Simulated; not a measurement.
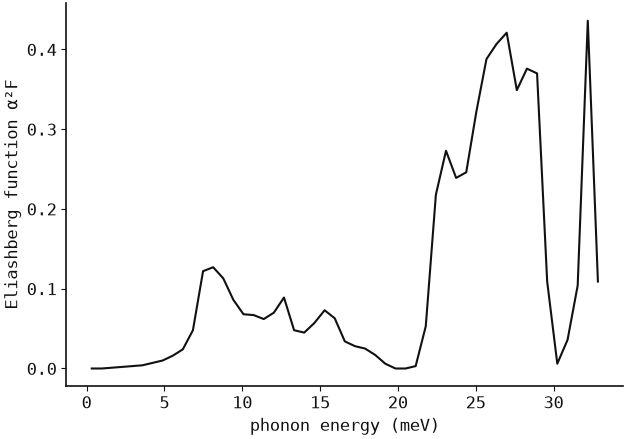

The figure shows the Eliashberg function α²F against phonon energy.

Calculation: plane-wave density functional theory, PAW datasets, Methfessel-Paxton smearing 0.2 eV: Eliashberg function alpha2F from a displaced supercell, averaged over each step of the axis. Level: PBE, no spin polarisation.

For which of these solids was it computed?
A. SnP, I4mm (No. 107), 22.7 Å³/atom
B. LaSb, Fm-3m (No. 225), 35.1 Å³/atom
C. LaAs, Fm-3m (No. 225), 29.7 Å³/atom

Answer. A, SnP: Eliashberg function α²F from 0.000 to 0.436. The others give: LaSb, Eliashberg function α²F from 0.000 to 0.633; LaAs, Eliashberg function α²F from 0.000 to 0.363.

For LaAs, limits of the calculation: no spin-orbit coupling, which matters for these elements; not converged in the fine mesh; small supercell, couplings not converged in it.

For LaSb, limits of the calculation: no spin-orbit coupling, which matters for these elements; not converged in the fine mesh; small supercell, couplings not converged in it.

For SnP, limits of the calculation: no spin-orbit coupling, which matters for these elements; not converged in the fine mesh; small supercell, couplings not converged in it.

Run times: 3 timed runs behind this (PBE phonon) took 21 s to 2 min of wall time each, on 8 threads of various AMD EPYC and Intel Xeon processors. Launch command: `dft run input.yaml --threads 8 --pin off --max-ram 15360MiB --backend cpu --events-out ev --progress --plain --runs-dir out`. The hosts were shared, so the times are rough. The program was a development build.
